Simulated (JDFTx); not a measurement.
# O: 7 runs along one coordinate

System: O (2 atoms in the cell).
Method: Kohn-Sham DFT of a periodic cell, PBE, PseudoDojo-SR-PBE-0.5-standard, no spin polarisation (JDFTx 1.7.0 (patched build)).

The 7 runs differ only in the geometry, by an even scaling of the cell at fixed fractional positions. The structure derives from a Materials Project entry.

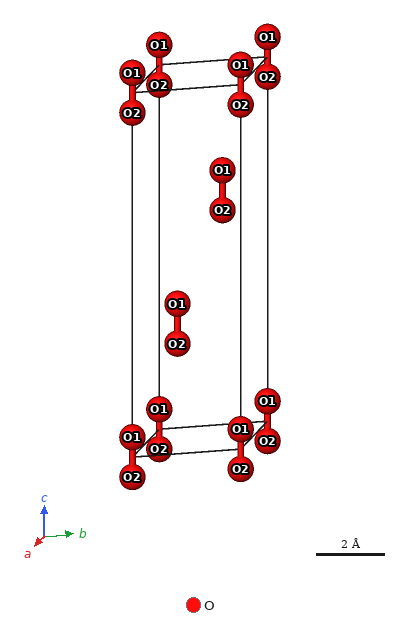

Figure 1. The structure of run 4 (ball-and-stick view of the cell 3 times as large as that of the calculation, set on its symmetry axes, seen slightly off an axis; atoms are numbered from 1 in the order of the input).

### Input of run 4
```
lattice \
    3.1651928133    -3.1651928133     0.0000000000 \
    1.8274249228     1.8274249228    -3.6548498455 \
    7.0524569929     7.0524569929     7.0524569929
coords-type Lattice
ion O      0.0546147200     0.0546147200     0.0546147200 1
ion O      0.9453852800     0.9453852800     0.9453852800 1

ion-species pseudo/O.upf
elec-cutoff 42
elec-ex-corr gga-PBE
kpoint-folding 9 9 9
elec-smearing Fermi 0.0018374661
elec-n-bands 11
electronic-SCF nIterations 100 energyDiffThreshold 1e-08
electronic-minimize nIterations 30 energyDiffThreshold 1e-7
forces-output-coords Cartesian

dump-name run.$VAR
dump End Ecomponents EigStats BandEigs Kpoints Forces Stress ElecDensity Dtot KEdensity
```

Command:
```bash
jdftx -c 1 -i O.in -o O.out
```

Run 2 differs from it as follows:
```diff
-    3.1651928133    -3.1651928133     0.0000000000 \
-    1.8274249228     1.8274249228    -3.6548498455 \
-    7.0524569929     7.0524569929     7.0524569929
+    3.1224146935    -3.1224146935     0.0000000000 \
+    1.8027269638     1.8027269638    -3.6054539275 \
+    6.9571418358     6.9571418358     6.9571418358
```

### Results, with one run withheld

| run | volume per atom (Å³) | free energy per atom, from the lowest run given (meV) | pressure (GPa) |
| --- | --- | --- | --- |
| 1 | 17.046 | 0.00 | −0.43 |
| 2 | 17.409 | ? | ? |
| 3 | 17.772 | 6.71 | −2.55 |
| 4 | 18.134 | 13.43 | −3.45 |
| 5 | 18.497 | 22.08 | −4.27 |
| 6 | 18.860 | 32.47 | −4.99 |
| 7 | 19.223 | 44.42 | −5.64 |

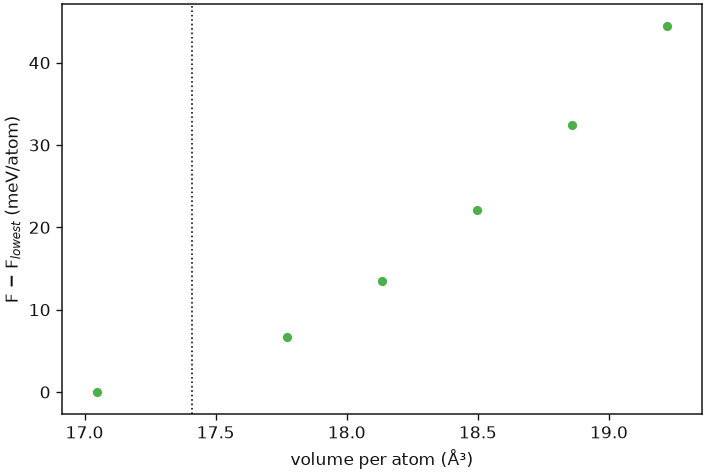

Figure 2. Free energy per atom of the runs given; the dotted line marks run 2.

What should run 2 give?

A cubic polynomial in V^(−2/3) (the Birch–Murnaghan form), fitted to the 6 runs given, misses them by at most 0.01 meV per atom. With x = V^(−2/3) − 0.14436 Å⁻², it reads F = 15.573 − 4300.3 x + 2.9294e+05 x² + 1.9198e+05 x³ (meV per atom). At run 2 it gives 2.15 meV per atom, and the run itself gives 2.16. The slope of the fit gives a pressure −dF/dV of −1.50 GPa there, and the run prints −1.55 GPa. The fit has no minimum inside this range.

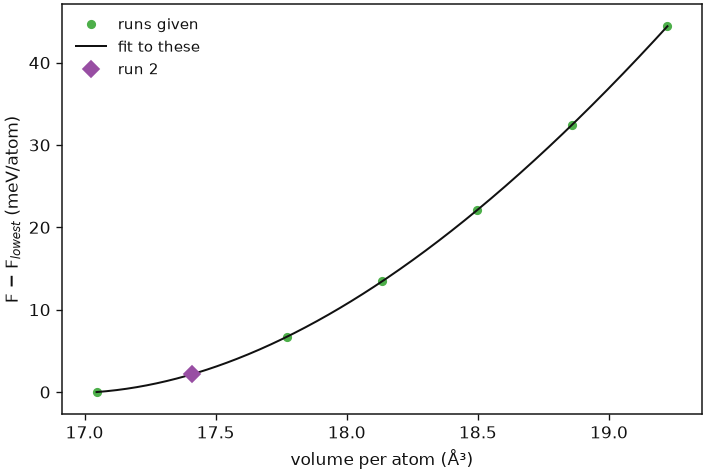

Figure 3. The fit and the withheld run.

### Some lines of the output (run 2)
```
[...]
unit cell volume = 234.965
     Etot =      -31.8543289923690729
        F =      -31.8557000068682292
	HOMO-LUMO gap: +0.000381
	Optical gap  : +0.007099 at state 28 ( [ +0.111111 +0.111111 +0.444444 ] spin 0 )
```

Timing: 7 timed runs behind this (PBE equation of state; inputs of 2 atoms) took 3 min of wall time each, on one thread of Arm Neoverse V1. The hosts were shared with other jobs.
